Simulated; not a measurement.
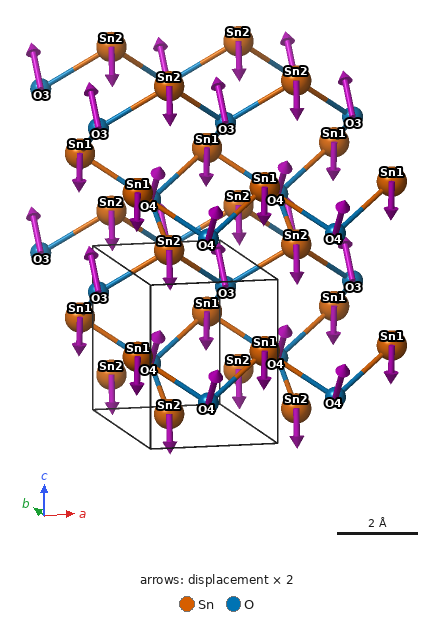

This is a relaxation of a crystal of SnO (set up in Pmn2_1). The starting structure is drawn; purple arrows show the displacements (the part carried along by the change of the cell is left out), 2 times their true length.

The picture is a ball-and-stick view of the cell of the calculation, repeated 2 × 2 × 2 with one cell outlined, seen slightly off an axis.

These are results of an electronic-structure code, DFT r2SCAN, scalar-relativistic, plane waves, PAW, not measurements.

Input
```yaml
crystal:
  lattice:
    - [3.3062091429, 0.0, 0.0]
    - [0.0, 5.8704114033, 0.0]
    - [0.0, 0.0, 4.195916445]
  atoms:
    - { symbol: Sn, position: [0.0, 0.2218139301, 0.5091530866] }
    - { symbol: Sn, position: [0.5, 0.7781860699, 0.0091530866] }
    - { symbol: O, position: [0.0, 0.9022398377, 0.7408479134] }
    - { symbol: O, position: [0.5, 0.0977601623, 0.2408479134] }
basis:
  ecutwfc: 500
kpoints:
  mp_grid: { grid: [8, 4, 6] }
hamiltonian:
  xc: r2scan
scf:
  occupations: { method: gaussian, width: 0.02 }
output:
  forces: true
  stress: true
  eigenvalues: true
relax:
  adjacent_minimum: "off"
  f_tol: 0.02
  max_steps: 70
  cell: { stress_tol: 0.1 }
```

Run as
```bash
dft run input.yaml --threads 2 --pin off --max-ram 5120MiB --backend cpu --events-out ev --progress --plain --runs-dir out
```

Atoms of which element are displaced furthest, and by how much?

Oxygen: up to 0.70 Å, against 0.51 Å for tin.

What did the optimiser do to the structure, and how much energy did it gain?

The largest moves relative to the cell, 0.70 Å, are those of O3 and O4. O4 goes along [0 −2 3]. Largest moves by element: O 0.70 Å, Sn 0.51 Å. Cell: a 3.306 → 3.807 Å (+15.1 %), b 5.870 → 4.935 Å (−15.9 %), c 4.196 → 3.809 Å (−9.2 %). Volume −12.1 %. Among the contacts that change: Sn1–O3 3.730 → 2.224 Å, Sn1–O3 (another image) 2.113 → 2.222 Å, Sn1–O4 2.128 → 2.223 Å. New near contacts form: Sn1–O3 (3.73 → 2.22 Å), Sn2–O4 (3.73 → 2.22 Å). Among the angles between lasting bonds that change: Sn1–O4–Sn2 123.2° → 105.5°, O4–Sn1–O4 101.9° → 117.8°, Sn1–O4–Sn1 101.9° → 117.8°. The space group (tolerance 0.01 Å) goes from Pmn2_1 (No. 31) to P4/nmm (No. 129). Over 22 accepted moves (26 points after the start) the energy falls by 75.0 meV per atom. The largest force component goes from 0.041 to 0.0055 eV/Å. The pressure goes from −0.01 to 0.00 GPa. The line search rejected the trial steps at points 10, 19 of the run, counted from 0. At 2 points the geometry stayed and the basis and grid were re-selected for the new cell (energy shift of 0.1 meV per atom at most each time). The run took 3.5 min on 2 threads of Intel(R) Xeon(R) 6975P-C (Granite Rapids), on a shared host, peak memory 0.57 GiB.
